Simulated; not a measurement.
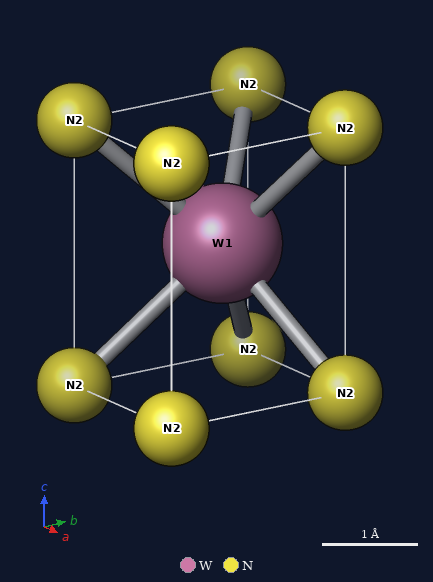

The starting point is a symmetric starting cell of WN. A ball-and-stick model of the cell of the calculation, seen slightly off an axis.

The calculation used an electronic-structure code, DFT PBE, scalar-relativistic, plane waves, PAW. (plane-wave cutoff 420 eV; k-point mesh 18 × 18 × 14; occupations gaussian; smearing width 0.1 eV; no spin polarisation)

The variant: The cell is strained by +2.0 % along c and +5.0 % across it (volume +12.6 %), the atoms keeping their fractional coordinates. No relaxation follows. The starting cell wasn't computed here and needn't be at equilibrium, so the pressure needn't be due to the change alone.

> Predict the response.

The pressure is −30.1 GPa (not all of it need come from the change, since the unchanged cell can be under pressure at this level too). The principal stresses (compression positive) are −19.7 GPa along c and −35.3 GPa across it. All forces vanish by symmetry. Among the bonded contacts that change: W–W 2.890 → 3.035 Å, N–W 2.188 → 2.271 Å, W–W 2.830 → 2.887 Å. The space group stays P-6m2 (No. 187).

The changed structure in the same view:

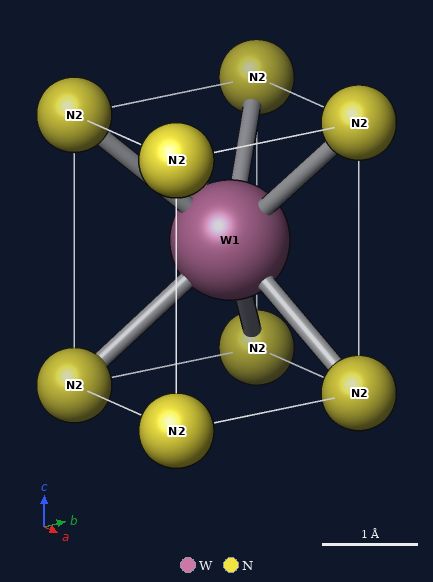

Timing: the PBE single point behind this (2 atoms in its input) took 17 s on one thread (processor not recorded). Launch command: `dft run input.yaml --threads 1 --pin off --max-ram 1331MiB --backend cpu --events-out ev --progress --plain --runs-dir out`. The program was a development build.
